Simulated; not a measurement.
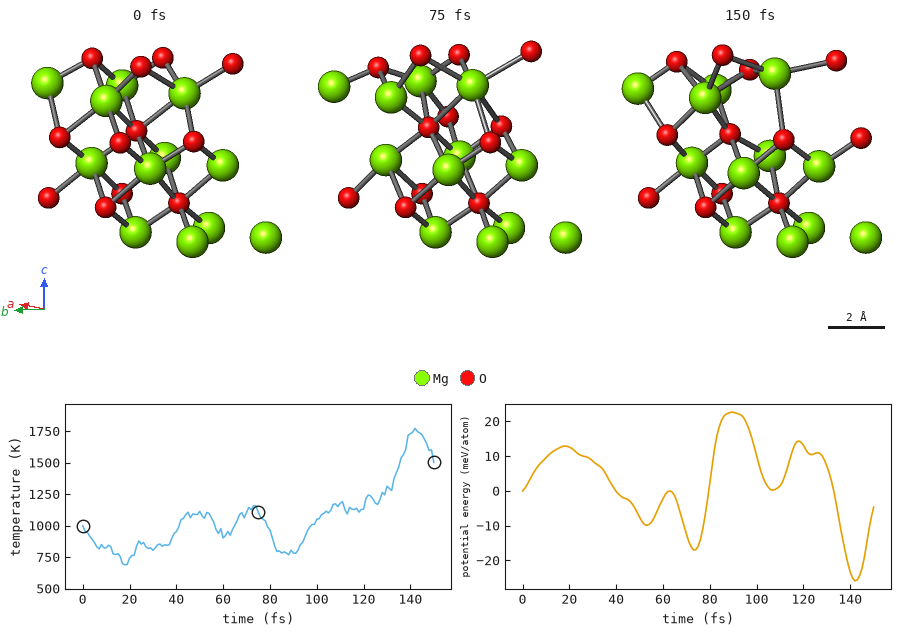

A Born-Oppenheimer molecular dynamics run of a slab of MgO(111) (24 atoms in the cell), 150 fs long. It starts from the last geometry of an earlier run, with fresh velocities. Frames and the history of the run. A ball-and-stick model of the simulation cell, with the vacuum cut short, seen from a free direction. Atoms that leave the cell re-enter on the other side. Bonds to atoms that aren't drawn are left out.

All numbers below come from DFT PBE, scalar-relativistic, plane waves, PAW. Settings: plane-wave cutoff 420 eV; k-point mesh 2 × 2 × 1; Fermi-Dirac smearing 0.002 eV; 8 atoms held fixed; Langevin thermostat (NVT); set temperature 1000 K; time step 1 fs; friction 0.005 per fs.

Q: What happens in this trajectory?

A: The mean temperature in the second half is 1185 K (standard deviation 285 K). The temperature is still climbing (1032 K in the second quarter, 1404 K in the last), so the run isn't equilibrated. The potential energy in the second half lies on average 3.6 meV per atom above the first frame. Root-mean-square distances from the starting positions over the second half, with the common drift of all atoms taken out: O 0.56 Å, Mg 0.53 Å. Against the typical shortest distance between atoms in the first frame, about 1.9 Å these are large excursions, but over 150 fs one can't yet tell strong vibration from the start of diffusion. Bond changes: one O–O bond forms at about 38 fs. The smearing is very narrow for so coarse a k-point mesh, which makes the forces of a metal noisy.

Limits of the set-up: the k-point mesh may be coarse for a cell with partly filled bands.

PAW datasets: the set soft_1.

Cost: a run of the PBE dynamics calculation behind this (24 atoms in its input) needed 30 min of wall time on 2 threads of Intel Xeon Platinum 8259CL (Skylake/Cascade Lake), with a peak memory of 1.4 GiB. Command: `dft run input.yaml --threads 2 --pin off --max-ram 5120MiB --backend cpu --events-out ev --progress --plain --runs-dir out`. The host was shared with other jobs. The program was a development build.
